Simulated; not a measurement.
Run report: AlP, geometry relaxation (part 2 of 2)

AlP (slab, 16 atoms in the cell); DFT PBEsol, scalar-relativistic, plane waves, PAW, no spin polarisation; cutoff 420 eV, 7×3×1 k-mesh, Gaussian smearing of 0.05 eV. The structure derives from an entry of the Crystallography Open Database. The input holds or restrains some coordinates. It belongs to a series of runs on one base structure; here: upper atoms moved at random (sigma 0.25 Å), then relaxed.

Geometry of the input (Å; fractional positions):
```
3.8681  0.0000  0.0000
0.0000  10.9407  0.0000
0.0000  0.0000  20.8022
Al 0.5000  0.7500  0.3605
Al 0.5000  0.2500  0.3605
P  0.0000  0.1250  0.3605
P  0.0000  0.6250  0.3605
Al 0.0000  0.5000  0.4535
Al 0.0000  0.0000  0.4535
P  0.5000  0.8750  0.4535
P  0.5000  0.3750  0.4535
Al 0.4782  0.2629  0.5656
Al 0.5367  0.7239  0.5480
P  -0.0544  0.6215  0.5434
P  -0.0624  0.1358  0.5394
Al 0.0912  -0.0291  0.6090
Al -0.0628  0.4812  0.6220
P  0.5798  0.3934  0.6432
P  0.5177  0.9011  0.6335
```

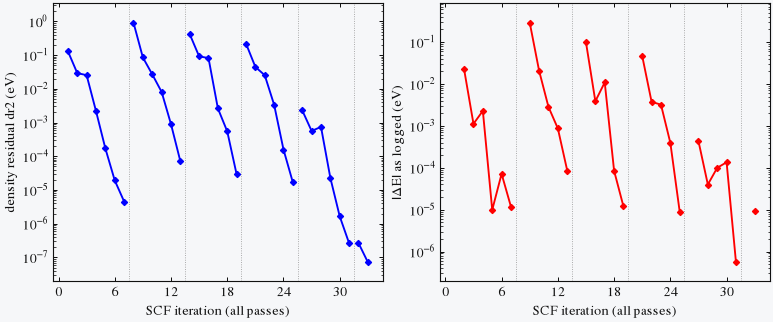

Figure 1. Convergence of the self-consistent field: density residual dr2 and size of the energy change against the SCF iteration. The dotted lines part the SCF passes of the relaxation: geometry steps, rejected trials and re-solves on a re-selected basis. The 6 passes take 2 to 7 iterations each, 33 in all.

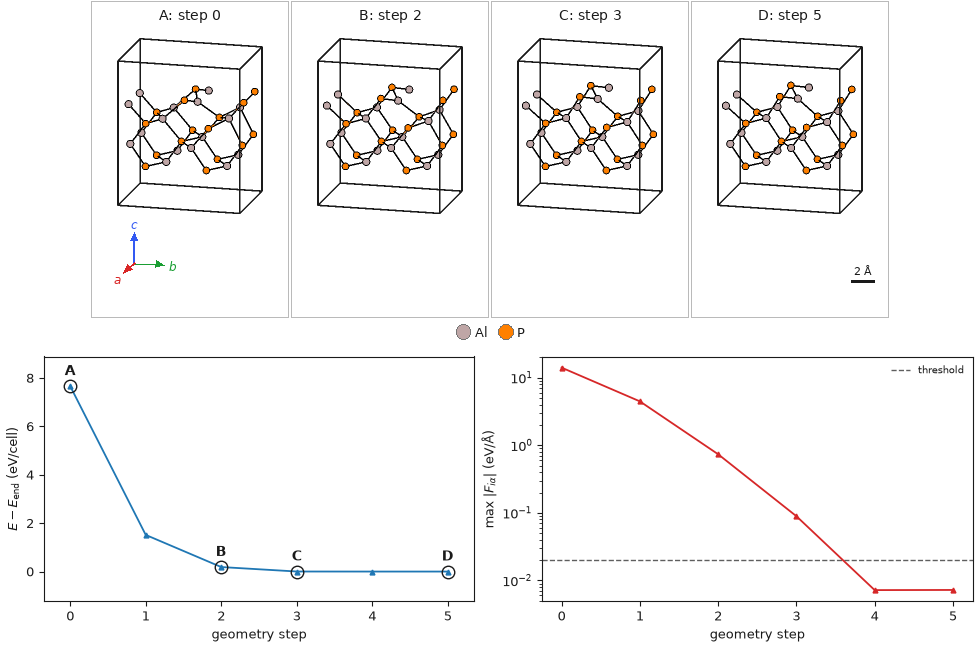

Figure 2. Frames of the restrained relaxation (ball-and-stick view of the 2 × 1 repeat of the cell, with the vacuum cut short (origin shifted), seen slightly off an axis) above the curves, on which the letters mark them (the first geometry is step 0 here and step 1 in the log).

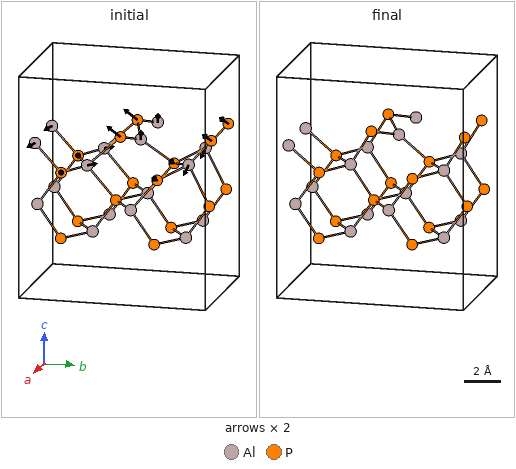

Figure 3. Before (left) and after (right) the restrained relaxation, at one scale (ball-and-stick view of the 2 × 1 repeat of the cell, with the vacuum cut short (origin shifted), seen slightly off an axis). The black arrows give the displacements, magnified 2 times. The atom that moves furthest is P16 (0.52 Å). Largest moves by element: P 0.52 Å, Al 0.40 Å. The lattice vectors keep their values. Among the contacts that change: Al14–P15 1.741 → 2.318 Å, Al13–P16 1.888 → 2.318 Å, Al10–P11 1.941 → 2.360 Å, Al10–P16 2.633 → 2.357 Å. Among the angles that change: P12–Al13–P16 98.0° → 122.7°, P7–Al10–P16 92.4° → 114.8°, P12–Al9–P15 130.9° → 108.7°. After 5 geometry steps the energy has fallen by 7.662 eV per cell of the calculation. Largest force component left free by the constraints: 14 eV/Å at the start, 0.0072 eV/Å at the end. (Atoms are counted from 1 in the order of the input.)

```
SCF converged after 2 iterations
Free energy (F): -10119.269816 eV
Harris-Foulkes:  -10119.269816 eV  (|F-HF|=5.28e-8)
Internal energy: -10119.269816 eV  (E = F + TS)
E sigma→0 (E₀):  -10119.269816 eV
Fermi energy:    -0.831050 eV
Dipole field:    D = -0.023066 V/Å  (p = -0.112217 e·Å, saw-weighted, corrected)
Work function:   Φ+ = 4.9132 eV   Φ− = 4.4334 eV
Levels:          The Fermi level and band energies are counted from a zero that moves with the ramp; work functions are not
--- Per-component energies (eV) ---
  E_band       = -362.223589
  E_kinetic    = 732.937667
  E_local      = -12839.576701  (includes V_loc(G=0)·N_el)
  E_nonlocal   = 358.693130
  E_hartree    = 6091.828289
  E_xc         = -794.531866
  E_vxc        = -707.110267  (∫ρ·V_xc dr)
  E_paw        = -8071.618835  (= ΣΔE_a)
  E_vpaw       = -90.753268  (= ΣTr[D̂ρ^β])
  E_aug_tail   = 0.000006  (compensation charges beyond the density's cutoff)
  E_efield     = 0.001294  (sawtooth field / dipole correction)
  E_vefield    = -0.068495  (∫n·V_field dr)
  E_ewald      = 4402.475318
  E_core_change = 0.521881  (= ΣΔE_core)
  E_smearing   = -0.000000  (= −TS)
  E_closure    = 0.000000  (closes the sum)
  Σ components = -10119.269816   (vs F -10119.269816, Δ=0.00e0)
--- Forces (eV/Å), atoms counted from 1 ---
  atom   1  Al     0.00003917    -1.31466882     1.49930188
  atom   2  Al     0.00021409    -1.31502696     1.50002558
  atom   3  P      0.00009768     0.59132133    -1.14157032
  atom   4  P      0.00008498     0.59138836    -1.14102031
  atom   5  Al     0.00057719     0.42004642    -0.09171445
  atom   6  Al     0.00030565     0.42216866    -0.09006222
  atom   7  P      0.00047321     0.30984133    -0.26346302
  atom   8  P      0.00106775     0.31041704    -0.26253485
  atom   9  Al    -0.00006893    -0.00267554    -0.00148316
  atom  10  Al    -0.00024084    -0.00293446    -0.00277353
  atom  11  P     -0.00003181    -0.00019074    -0.00323960
  atom  12  P     -0.00010906    -0.00332762    -0.00214703
  atom  13  Al    -0.00341243    -0.00650026     0.00221404
  atom  14  Al     0.00006182    -0.00722715     0.00447127
  atom  15  P      0.00137702     0.00251439    -0.00565321
  atom  16  P     -0.00038046     0.00484536    -0.00038182
  max |Σ_I F_I| component: 5.50e-5 eV/Å
--- Band table (eV; the first three rows and the last of 11) ---
  k-point 0: bands = ["-12.6957", "-11.8961", "-11.8899", "-11.6803", "-11.2470", "-10.9372", "-10.7402", "-10.4642", "-6.6037", "-6.5405", "-5.9895", "-5.7320", "-4.9239", "-4.8511", "-4.3406", "-4.2678", "-3.5510", "-3.4064", "-3.1063", "-2.7695", "-2.7403", "-2.6436", "-2.6341", "-2.5783", "-2.3555", "-2.1812", "-1.9944", "-1.9546", "-1.8888", "-1.5420", "-1.5241", "-1.5183", "-0.0903", "-0.0615", "0.3792", "1.0476", "1.3728", "1.5779", "1.6391", "1.9223", "2.0291", "2.1637", "2.5144", "2.7130", "2.9652", "2.9915", "3.2648", "3.3127"]
  k-point 1: bands = ["-12.5991", "-12.3188", "-11.6247", "-11.5377", "-11.2211", "-10.8612", "-10.8062", "-10.6059", "-6.4519", "-6.4346", "-6.0319", "-6.0277", "-5.0800", "-4.8970", "-3.9346", "-3.9233", "-3.5413", "-3.3201", "-3.1974", "-3.1029", "-3.0713", "-2.8065", "-2.5873", "-2.4768", "-2.2311", "-2.1012", "-2.0336", "-1.9584", "-1.8903", "-1.6641", "-1.5388", "-1.4370", "0.0127", "0.0816", "0.5196", "0.8925", "1.3959", "1.4311", "1.6974", "1.8141", "2.0259", "2.1398", "2.4593", "2.5106", "2.8434", "2.9258", "3.3692", "3.4151"]
  k-point 2: bands = ["-12.5480", "-11.7819", "-11.7676", "-11.5476", "-11.1250", "-10.8155", "-10.6615", "-10.4047", "-6.5194", "-6.4409", "-5.9055", "-5.7533", "-5.0829", "-4.8206", "-4.6763", "-4.1860", "-4.1484", "-3.5898", "-3.3887", "-3.3655", "-3.2656", "-3.1860", "-3.1133", "-3.0294", "-2.6018", "-2.4927", "-2.3849", "-2.2665", "-2.0685", "-1.8861", "-1.5428", "-1.3998", "0.0216", "0.0991", "0.9985", "1.3571", "1.8427", "2.3230", "2.3493", "2.5338", "2.5603", "2.6167", "2.8330", "2.8951", "2.9483", "3.0567", "3.2550", "3.3828"]
  k-point 10: bands = ["-11.4766", "-11.3365", "-11.0472", "-11.0124", "-10.5232", "-10.4955", "-10.1777", "-10.1755", "-6.8550", "-6.5277", "-6.3868", "-6.3244", "-6.2245", "-6.1078", "-6.0342", "-5.7780", "-4.4038", "-4.3609", "-4.0532", "-4.0323", "-3.6954", "-3.6405", "-3.4101", "-3.2548", "-3.0887", "-3.0827", "-2.8357", "-2.6578", "-2.1136", "-2.0558", "-1.4620", "-1.4407", "-0.2054", "-0.1474", "0.0960", "0.5914", "1.3820", "1.6601", "1.7593", "1.8622", "2.1668", "2.2600", "2.2846", "2.5907", "2.9964", "3.3706", "3.4555", "3.6826"]
--- Relaxed structure (6 steps of the walk, 6 accepted, 0 SCFs on fresh bases) ---
  F+E_penalty+E_count = -10119.26981628 eV   max|allowed force component| = 7.227e-3 eV/Å
  atoms:
    - { symbol: Al, position: [0.5000000000000001, 0.7499999999999999, 0.36053917769999994] }
    - { symbol: Al, position: [0.5000000000000001, 0.24999999999999997, 0.36053917769999994] }
    - { symbol: P, position: [0.0, 0.12499999999999999, 0.36053917769999994] }
    - { symbol: P, position: [0.0, 0.6249999999999999, 0.36053917769999994] }
    - { symbol: Al, position: [0.0, 0.49999999999999994, 0.4535130592] }
    - { symbol: Al, position: [0.0, 0.0, 0.4535130592] }
    - { symbol: P, position: [0.5000000000000001, 0.8749999999999999, 0.4535130592] }
    - { symbol: P, position: [0.5000000000000001, 0.37499999999999994, 0.4535130592] }
    - { symbol: Al, position: [0.500183614728681, 0.2504011015170748, 0.5501779139780594] }
    - { symbol: Al, position: [0.5003348990084185, 0.7503288063257653, 0.5501429843255756] }
    - { symbol: P, position: [0.0002833698275085818, 0.6268097956661772, 0.5467579312669814] }
    - { symbol: P, position: [0.00022939631769004927, 0.1268825107165204, 0.5467536971125281] }
    - { symbol: Al, position: [0.0009223236524501672, -0.036329829125654016, 0.6175936427228215] }
    - { symbol: Al, position: [-2.8366968706111914e-5, 0.46366346108077905, 0.617624047977788] }
    - { symbol: P, position: [0.4999686150154973, 0.36138390346088756, 0.6473418163637109] }
    - { symbol: P, position: [0.5008526715092498, 0.8613451397487344, 0.6472633176901049] }
```

## Trajectory as extended XYZ (Å, eV, eV/Å), 6 frames, from step=1 to step=6
```
16
Lattice="3.8681 0.0000 0.0000 0.0000 10.9407 0.0000 0.0000 0.0000 20.8022" Properties=species:S:1:pos:R:3:forces:R:3 step=1 energy=-10111.60765
Al    1.9341    8.2055    7.5000   -0.0139  -1.1392   1.3686
Al    1.9341    2.7352    7.5000   -0.0580  -1.2989   1.5750
P     0.0000    1.3676    7.5000    0.0348   0.6157  -1.2568
P     0.0000    6.8379    7.5000   -0.0024   0.6090  -0.9770
Al    0.0000    5.4703    9.4341   -0.0543  -0.4814  -1.1208
Al    0.0000    0.0000    9.4341   -0.0638   0.3412  -0.4971
P     1.9341    9.5731    9.4341    0.0542  -0.1827   0.1370
P     1.9341    4.1028    9.4341   -0.0603   0.3684   0.3518
Al    1.8498    2.8768   11.7665   -0.8829  -1.3815  -2.5921
Al    2.0758    7.9195   11.4000   -6.8692   5.9241   0.3942
P    -0.2106    6.7991   11.3044    7.0944  -2.7361   0.0558
P    -0.2414    1.4853   11.2206    1.5114   0.6090   1.4857
Al    0.3527   -0.3182   12.6675   -7.9921   3.7396  -2.5571
Al   -0.2427    5.2643   12.9395   13.6638   8.0110  -3.9984
P     2.2426    4.3036   13.3803  -14.0963  -8.1495   5.6568
P     2.0026    9.8590   13.1789    7.7349  -4.8491   1.9747
16
Lattice="3.8681 0.0000 0.0000 0.0000 10.9407 0.0000 0.0000 0.0000 20.8022" Properties=species:S:1:pos:R:3:forces:R:3 step=2 energy=-10117.75511
Al    1.9341    8.2055    7.5000   -0.0204  -1.2155   1.3626
Al    1.9341    2.7352    7.5000   -0.0314  -1.2859   1.5908
P     0.0000    1.3676    7.5000    0.0224   0.5754  -1.2177
P     0.0000    6.8379    7.5000   -0.0073   0.6476  -1.0538
Al    0.0000    5.4703    9.4341   -0.0273  -0.1596  -0.6769
Al    0.0000    0.0000    9.4341   -0.0624   0.4993  -0.3753
P     1.9341    9.5731    9.4341   -0.0054   0.1552  -0.0908
P     1.9341    4.1028    9.4341   -0.0514   0.3437   0.1568
Al    1.8186    2.8421   11.6697   -0.3527  -0.3373  -1.5095
Al    1.9815    8.0887   11.4067   -1.6700   1.7795   0.1630
P    -0.0900    6.8410   11.3171    1.8773   0.0276   0.1170
P    -0.1764    1.5207   11.2574    0.9908   0.2318   0.7215
Al    0.2712   -0.2859   12.6443   -2.1712   1.1002  -0.6329
Al   -0.1248    5.2586   12.9191    4.1405   1.3306  -0.9441
P     2.0788    4.2324   13.4482   -4.4669  -1.8217   1.8208
P     2.0794    9.7150   13.2260    1.8352  -1.8712   0.5714
16
Lattice="3.8681 0.0000 0.0000 0.0000 10.9407 0.0000 0.0000 0.0000 20.8022" Properties=species:S:1:pos:R:3:forces:R:3 step=3 energy=-10119.08335
Al    1.9341    8.2055    7.5000   -0.0081  -1.2815   1.4128
Al    1.9341    2.7352    7.5000   -0.0066  -1.3305   1.5405
P     0.0000    1.3676    7.5000    0.0076   0.5965  -1.1950
P     0.0000    6.8379    7.5000   -0.0031   0.6342  -1.1222
Al    0.0000    5.4703    9.4341   -0.0021   0.3042  -0.2499
Al    0.0000    0.0000    9.4341   -0.0237   0.6294  -0.0889
P     1.9341    9.5731    9.4341   -0.0037   0.3511  -0.2760
P     1.9341    4.1028    9.4341    0.0013   0.4116  -0.1146
Al    1.8817    2.8393   11.5426    0.0738  -0.0524  -0.3770
Al    1.9651    8.1775   11.4153   -0.4071   0.4663   0.0241
P    -0.0120    6.8840   11.3421    0.4612  -0.1560  -0.0090
P    -0.0464    1.5099   11.3293    0.1449  -0.1655   0.1363
Al    0.1702   -0.3233   12.7148   -0.7366   0.2684  -0.0597
Al   -0.0541    5.1535   12.8481    0.6863   0.4682  -0.2162
P     1.9325    4.1548   13.4950   -0.7369  -0.7171   0.3254
P     2.0456    9.5506   13.3242    0.5531  -0.4248   0.2692
16
Lattice="3.8681 0.0000 0.0000 0.0000 10.9407 0.0000 0.0000 0.0000 20.8022" Properties=species:S:1:pos:R:3:forces:R:3 step=4 energy=-10119.26789
Al    1.9341    8.2055    7.5000   -0.0005  -1.3083   1.4952
Al    1.9341    2.7352    7.5000    0.0003  -1.3147   1.5076
P     0.0000    1.3676    7.5000    0.0010   0.5896  -1.1448
P     0.0000    6.8379    7.5000   -0.0002   0.5934  -1.1364
Al    0.0000    5.4703    9.4341    0.0027   0.4068  -0.0973
Al    0.0000    0.0000    9.4341   -0.0004   0.4389  -0.0857
P     1.9341    9.5731    9.4341    0.0013   0.2905  -0.2400
P     1.9341    4.1028    9.4341    0.0033   0.3006  -0.2285
Al    1.9311    2.7454   11.4582    0.0093  -0.0183  -0.0892
Al    1.9416    8.2021   11.4465   -0.0238   0.0214  -0.0603
P     0.0036    6.8545   11.3764    0.0266  -0.0014  -0.0220
P    -0.0014    1.3948   11.3736    0.0093  -0.0024  -0.0146
Al    0.0273   -0.3982   12.8330   -0.0507   0.0007   0.0177
Al   -0.0062    5.0737   12.8516    0.0463   0.0140  -0.0034
P     1.9322    3.9610   13.4712   -0.0432  -0.0139   0.0460
P     1.9571    9.4272   13.4517    0.0188   0.0048   0.0547
16
Lattice="3.8681 0.0000 0.0000 0.0000 10.9407 0.0000 0.0000 0.0000 20.8022" Properties=species:S:1:pos:R:3:forces:R:3 step=5 energy=-10119.26982
Al    1.9341    8.2055    7.5000    0.0000  -1.3147   1.4992
Al    1.9341    2.7352    7.5000    0.0002  -1.3150   1.5001
P     0.0000    1.3676    7.5000    0.0001   0.5912  -1.1415
P     0.0000    6.8379    7.5000    0.0001   0.5916  -1.1412
Al    0.0000    5.4703    9.4341    0.0006   0.4200  -0.0916
Al    0.0000    0.0000    9.4341    0.0003   0.4222  -0.0901
P     1.9341    9.5731    9.4341    0.0005   0.3100  -0.2635
P     1.9341    4.1028    9.4341    0.0011   0.3103  -0.2626
Al    1.9348    2.7396   11.4449   -0.0001  -0.0026  -0.0015
Al    1.9354    8.2091   11.4442   -0.0002  -0.0030  -0.0028
P     0.0011    6.8577   11.3738    0.0000  -0.0001  -0.0032
P     0.0009    1.3882   11.3737   -0.0001  -0.0034  -0.0022
Al    0.0036   -0.3975   12.8473   -0.0034  -0.0065   0.0022
Al   -0.0001    5.0728   12.8479    0.0001  -0.0072   0.0045
P     1.9339    3.9538   13.4661    0.0014   0.0025  -0.0056
P     1.9374    9.4237   13.4645   -0.0004   0.0049  -0.0003
16
Lattice="3.8681 0.0000 0.0000 0.0000 10.9407 0.0000 0.0000 0.0000 20.8022" Properties=species:S:1:pos:R:3:forces:R:3 step=6 energy=-10119.26982
Al    1.9341    8.2055    7.5000    0.0000  -1.3147   1.4993
Al    1.9341    2.7352    7.5000    0.0002  -1.3150   1.5000
P     0.0000    1.3676    7.5000    0.0001   0.5913  -1.1416
P     0.0000    6.8379    7.5000    0.0001   0.5914  -1.1410
Al    0.0000    5.4703    9.4341    0.0006   0.4200  -0.0917
Al    0.0000    0.0000    9.4341    0.0003   0.4222  -0.0901
P     1.9341    9.5731    9.4341    0.0005   0.3098  -0.2635
P     1.9341    4.1028    9.4341    0.0011   0.3104  -0.2625
Al    1.9348    2.7396   11.4449   -0.0001  -0.0027  -0.0015
Al    1.9354    8.2091   11.4442   -0.0002  -0.0029  -0.0028
P     0.0011    6.8577   11.3738    0.0000  -0.0002  -0.0032
P     0.0009    1.3882   11.3737   -0.0001  -0.0033  -0.0021
Al    0.0036   -0.3975   12.8473   -0.0034  -0.0065   0.0022
Al   -0.0001    5.0728   12.8479    0.0001  -0.0072   0.0045
P     1.9339    3.9538   13.4661    0.0014   0.0025  -0.0057
P     1.9374    9.4237   13.4645   -0.0004   0.0048  -0.0004
```

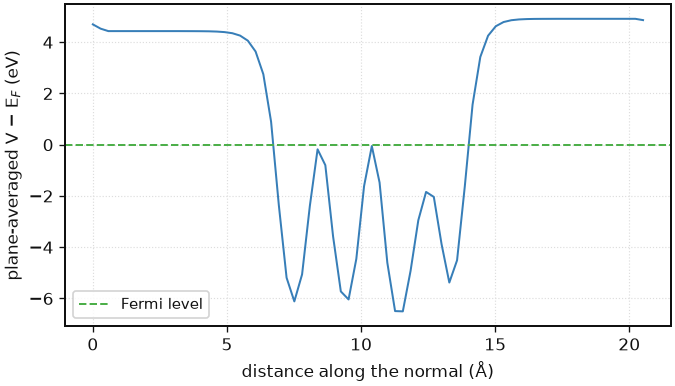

Figure 4. Plane average of the electrostatic potential energy of an electron across the cell, from the Fermi level. The vacuum level lies 4.91 eV above the Fermi level on the upper side and 4.43 eV on the lower.

## Summary

| quantity | value |
| --- | --- |
| outcome | converged under the restraints of the input |
| electrons treated | 64 |
| free energy | −10119.2698 eV |
| vacuum level above the Fermi level, top face | 4.91 eV |
| vacuum level above the Fermi level, bottom face | 4.43 eV |
| Fermi energy | −0.831 eV |
| gap on the k-point mesh | 1.03 eV |
| final volume | 880.35 Å³ |
| vacuum level above the Fermi level (upper face) | 4.91 eV |
| largest force (length of the vector) at the end, held atoms and coordinates included | 1.995 eV/Å |
| hardware | 2 threads of Arm Neoverse V2, 24 GiB of memory available, shared host |
| wall time | 2.3 min (CPU time 4.6 min) |
| peak memory | 1.1 GiB |
